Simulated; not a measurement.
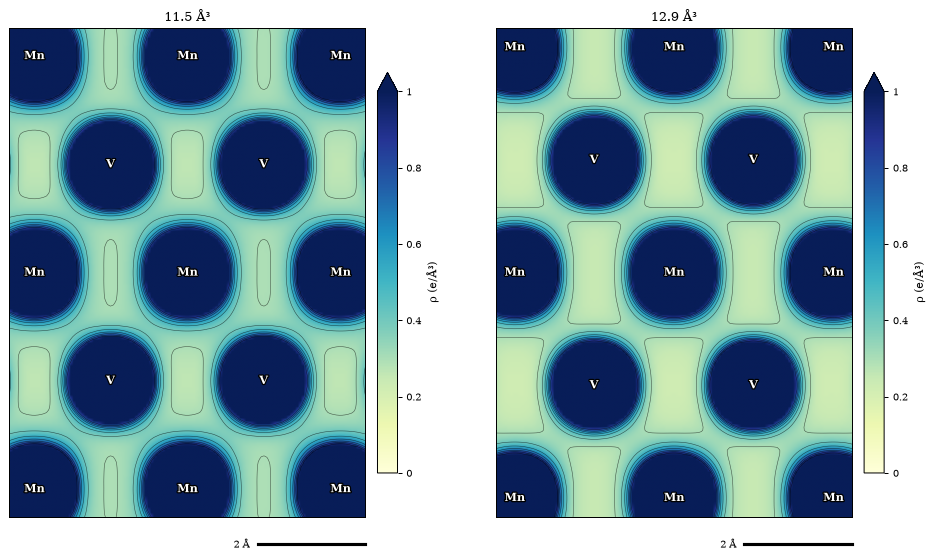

MnV. The valence charge density (pseudo) of cells scaled evenly to different volumes (given per atom above each panel), on the (101̄) plane of each (indices in the axes of the cell below), at one length scale and on one colour scale.

The program warned that a starting moment wasn't kept; spin-polarised, but the moments vanished.

Method: Kohn-Sham DFT of a periodic cell, PBE, built-in PAW.

The density is the valence pseudo-density of a PAW calculation; it isn't the true density close to the nuclei.

The largest cell:

```
Mn V
1.0
     2.95688    0.00000    0.00000
     0.00000    2.95688    0.00000
     0.00000    0.00000    2.95688
Mn V
1 1
Direct
  0.00000 0.00000 0.00000
  0.50000 0.50000 0.50000
```

| volume (Å³/atom) | Mn–V contact in the plane (Å) | ρ at its midpoint (e/Å³) | pressure (GPa) | 
| --- | --- | --- | --- |
| 11.46 | 2.460 | 0.376 | 8.2 | 
| 11.95 | 2.495 | ? | ? | 
| 12.93 | 2.561 | 0.321 | −17.6 | 

Estimate the missing row, and compare with the calculation.

Over the known rows ln ρ falls by 1.57 per Å of Mn–V distance (the line through the two), which gives 0.356 e/Å³ at 2.495 Å; the calculation gives 0.356 e/Å³. For the pressure, a straight line in volume between the neighbouring rows gives −0.4 GPa; the calculation gives −2.3, lower because pressure rises ever faster on compression.

Run times: 3 timed runs behind this (PBE single point; inputs of 2 atoms) needed 2.8 to 4.2 s of wall time each, on 2 threads of Arm Neoverse V1. Launch command: `dft run input.yaml --threads 2 --pin off --max-ram 5120MiB --backend cpu --events-out ev --progress --plain --runs-dir out`. The hosts were shared, and the program was a development build.
